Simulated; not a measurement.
Consider Cs$_{2}$KBiCl$_{6}$.

Space group Fm-3m. The cell comes from a database of computed structures, not from a measurement.

```
K Cs Bi Cl
1.0
    11.49453    0.00000    0.00000
     0.00000   11.49453    0.00000
     0.00000    0.00000   11.49453
K Cs Bi Cl
4 8 4 24
Direct
  0.50000 0.00000 0.00000
  0.00000 0.50000 0.00000
  0.00000 0.00000 0.50000
  0.50000 0.50000 0.50000
  0.75000 0.25000 0.25000
  0.25000 0.75000 0.25000
  0.25000 0.25000 0.75000
  0.75000 0.75000 0.75000
  0.25000 0.25000 0.25000
  0.75000 0.75000 0.25000
  0.75000 0.25000 0.75000
  0.25000 0.75000 0.75000
  0.00000 0.00000 0.00000
  0.50000 0.50000 0.00000
  0.50000 0.00000 0.50000
  0.00000 0.50000 0.50000
  0.23670 0.00000 0.00000
  0.73670 0.50000 0.00000
  0.73670 0.00000 0.50000
  0.23670 0.50000 0.50000
  0.00000 0.00000 0.23670
  0.50000 0.50000 0.23670
  0.50000 0.00000 0.73670
  0.00000 0.50000 0.73670
  0.76330 0.00000 0.00000
  0.26330 0.50000 0.00000
  0.26330 0.00000 0.50000
  0.76330 0.50000 0.50000
  0.00000 0.23670 0.00000
  0.50000 0.73670 0.00000
  0.50000 0.23670 0.50000
  0.00000 0.73670 0.50000
  0.50000 0.26330 0.00000
  0.00000 0.76330 0.00000
  0.00000 0.26330 0.50000
  0.50000 0.76330 0.50000
  0.50000 0.00000 0.26330
  0.00000 0.50000 0.26330
  0.00000 0.00000 0.76330
  0.50000 0.50000 0.76330
```

The calculation used DFT PBE, scalar-relativistic, plane waves, PAW.

> Predict the deformation density (crystal less neutral atoms): where will charge gather?

Bi–Cl (2.72 Å): Δρ is +0.02 e/Å³ at the midpoint.
- Cl–K (3.03 Å): Δρ is +0.005 e/Å³ at the midpoint, so little or no bond charge builds up halfway.
- Over the whole cell, outside the masked cores, the largest gain, 0.07 e/Å³, lies 0.9 Å from a chlorine nucleus, and the largest loss, 0.07 e/Å³, lies 1.2 Å from a bismuth nucleus.
- The rearranged charge, half the integral of |Δρ|, is about 0.20 e an atom.
- Bader charges: K +0.84, Cs +0.90, Bi +1.68 and Cl −0.72 e.

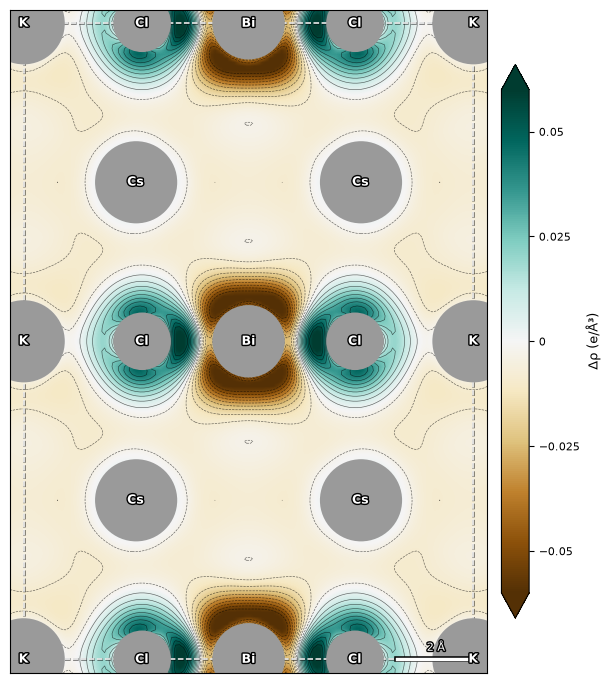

Computed deformation density: a map on the (011) plane of the conventional cell, with grey discs over the atomic cores.

Cores are masked to 1.0 Å (K), 1.0 Å (Cs), 0.9 Å (Bi) and 0.7 Å (Cl).

Core electrons are frozen (PAW), so the fields are smoothed inside the atomic spheres.

The run behind this (10 atoms in its input) needed 33 s of wall time on 2 threads of Arm Neoverse V1, with a peak memory of 0.81 GiB. Command: `dft run input.yaml --threads 2 --pin off --max-ram 4096MiB --backend cpu --events-out ev --progress --plain --runs-dir out`. The host was shared, and the program was a development build.
